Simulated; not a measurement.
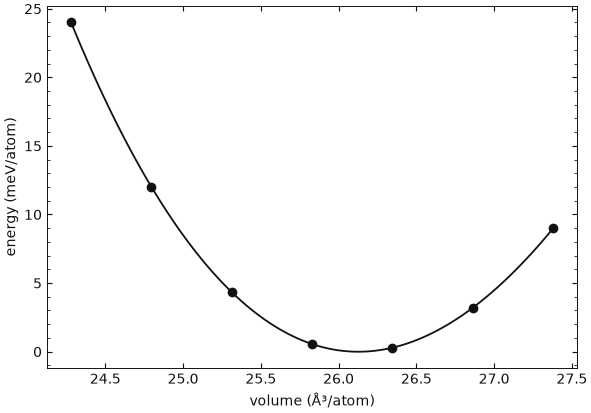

Plotted: energy against volume for CaSe, space group Fm-3m (No. 225).

Structure:
```yaml
crystal:
  lattice:
    - [0.00000, 2.95600, 2.95600]
    - [2.95600, 0.00000, 2.95600]
    - [2.95600, 2.95600, 0.00000]
  atoms:
    - { symbol: Se, position: [0.50000, 0.50000, 0.50000] }
    - { symbol: Ca, position: [0.00000, 0.00000, 0.00000] }
```

Computed with an electronic-structure code: plane-wave DFT, no spin polarisation; energies at scaled volumes of the given cell, shape and fractions fixed, counted from the fit's minimum, third-order Birch-Murnaghan fit. Level: r2SCAN.

```csv
setting,value
k mesh,8×8×8
occupations,Fermi–Dirac
smearing width,0.05 eV
potentials,built-in PAW
wave cutoff,500 eV
density cutoff,2000 eV
```

From this curve and the settings, what does the calculation give for the pressure at the same points?

The pressure falls from 4.43 GPa at volume 24.28 Å³/atom to −2.21 GPa at 27.38 Å³/atom, and changes sign near 26.13 Å³/atom.

```
volume (Å³/atom)  pressure (GPa)
           24.28            4.43
           24.80            3.03
           25.31            1.76
           25.83            0.61
           26.35           -0.43
           26.86           -1.36
           27.38           -2.21
```

Run time: the r2SCAN equation of state behind this (2 atoms in its input) took 11 s of wall time on 2 threads of Intel Xeon 6975P-C (Granite Rapids). The host was shared, and the program was a development build.
